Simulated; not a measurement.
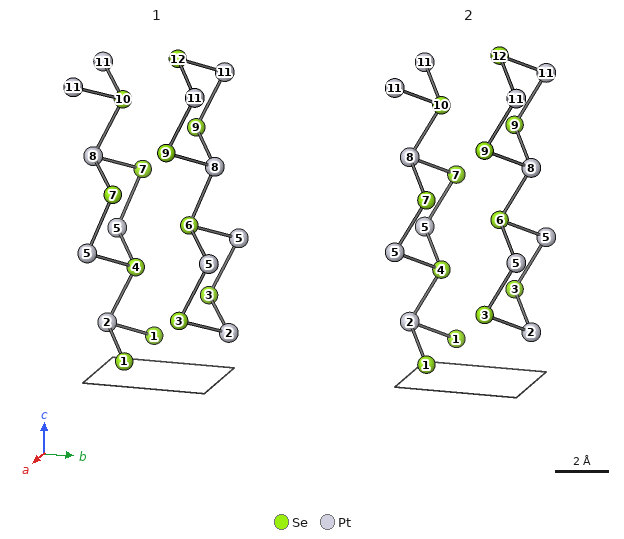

Two geometries of a slab of composition PtSe2 (cut from the P-3m1 phase), drawn at one scale. One is the start of a relaxation, the other its converged end. A ball-and-stick model of the cell of the calculation, outlined in the plane, without the vacuum, seen slightly off an axis.

All numbers below come from an electronic-structure code, DFT PBEsol, scalar-relativistic, plane waves, PAW. Set-up: plane-wave cutoff 420 eV; k-point mesh 9 × 7 × 1; occupations gaussian; smearing width 0.1 eV; no spin polarisation; dipole correction; atoms relaxed in a fixed cell; force threshold 0.02 eV/Å; at most 60 steps.

> Which geometry has the lower energy?

Structure 1 is the relaxed one. Case: (1 0 0) slab, atoms relaxed. The slab is the (1 0 0) face of PtSe2. The largest moves relative to the structure's centre, 0.42 Å, are those of Se1 and Se12. Se12 goes at 68° to the normal (−c side). Largest moves by element: Se 0.42 Å, Pt 0.38 Å. The cell stays as it was. Some distances before and after: Se4–Se6 3.183 → 2.824 Å, Se10–Se12 3.183 → 2.839 Å, Pt8–Se10 2.514 → 2.640 Å, Pt5–Se7 2.514 → 2.620 Å. Bond angles that change, for instance: Se6–Pt8–Se10 180.0° → 176.1°, Pt8–Se10–Pt11 96.8° → 93.4°, Se3–Pt2–Se4 83.2° → 86.4°. Over 7 geometry steps the energy falls by 0.404 eV per cell of the calculation. The largest force component goes from 0.85 to 0.019 eV/Å.

Run time: the PBEsol relaxation behind this (12 atoms in its input) took 17 min on one thread of AMD EPYC 7R43 (Zen 3), with a peak memory of 1.3 GiB. The command was `dft run input.yaml --threads 1 --pin off --max-ram 2560MiB --backend cpu --events-out ev --progress --plain --runs-dir out`. The host was shared, so the time is rough. The program was a development build.
